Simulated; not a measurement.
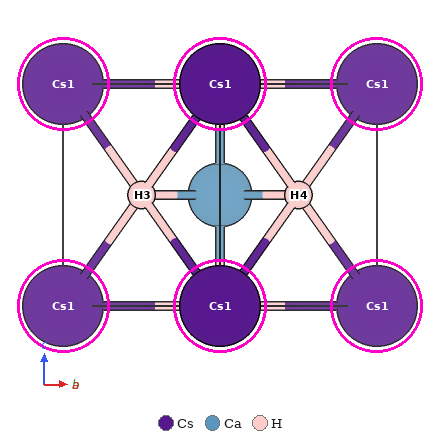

The system is CsCaH3 (Pm-3m, No. 221; 5 atoms in the cell); the picture shows the reference structure. Atom Cs1 is moved over a plane while all other atoms and the cell stay fixed (its periodic images move with it) (x, y and z along the cube axes). The first coordinate is: shift of Cs1 along the Cartesian direction [1 1 0]; the second: shift of Cs1 along z. Grid: 5 × 5 points; 9 points were computed and 16 follow by symmetry. Points are written as (first, second). All energies are given in meV per cell relative to the lowest grid point. The reference cell is the one listed in the database, not relaxed at this level. Level of theory: DFT PBEsol, scalar-relativistic, plane waves, PAW. Settings: cutoff 420 eV, k-mesh 6×6×6, gaussian smearing 0.05 eV, no spin polarisation.

Its coordinates:

```yaml
crystal:
  lattice:
    - [4.62119, 0.00000, 0.00000]
    - [0.00000, 4.62119, 0.00000]
    - [0.00000, 0.00000, 4.62119]
  atoms:
    - { symbol: Cs, position: [0.00000, 0.00000, 0.00000] }
    - { symbol: Ca, position: [0.50000, 0.50000, 0.50000] }
    - { symbol: H, position: [0.50000, 0.00000, 0.50000] }
    - { symbol: H, position: [0.00000, 0.50000, 0.50000] }
    - { symbol: H, position: [0.50000, 0.50000, 0.00000] }
```

Range: shift of Cs1 along the Cartesian direction [1 1 0] from −0.450 to 0.450 Å; shift of Cs1 along z from −0.450 to 0.450 Å.

> Predict the map.

The lowest grid point is at (0.000 Å, 0.000 Å). It is the only kind of minimum in the scanned range. The highest grid point, (−0.450 Å, −0.450 Å), lies 346 meV above the lowest. Near the minimum the well is nearly round, with a curvature of about 1.4 eV/Å².

| second ↓, first → | −0.450 | −0.225 | 0.000 | 0.225 | 0.450 |
| --- | --- | --- | --- | --- | --- |
| 0.450 | 346 | 194 | 146 | 194 | 346 |
| 0.225 | 202 | 75 | 36 | 75 | 202 |
| 0.000 | 156 | 36 | 0 | 36 | 156 |
| −0.225 | 202 | 75 | 36 | 75 | 202 |
| −0.450 | 346 | 194 | 146 | 194 | 346 |

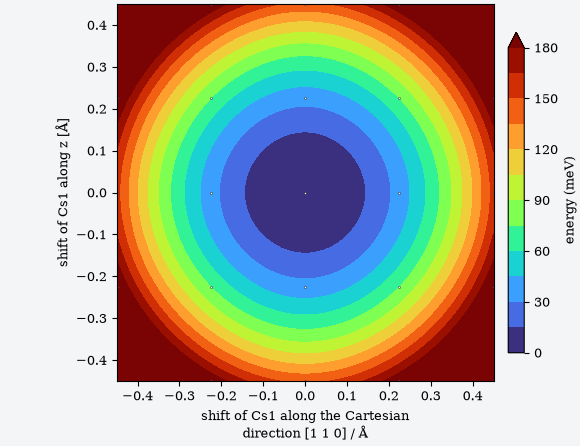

The picture shows filled contours, dots at the grid points, one colour for all values above the top of the scale. Between grid points the surface is interpolated.
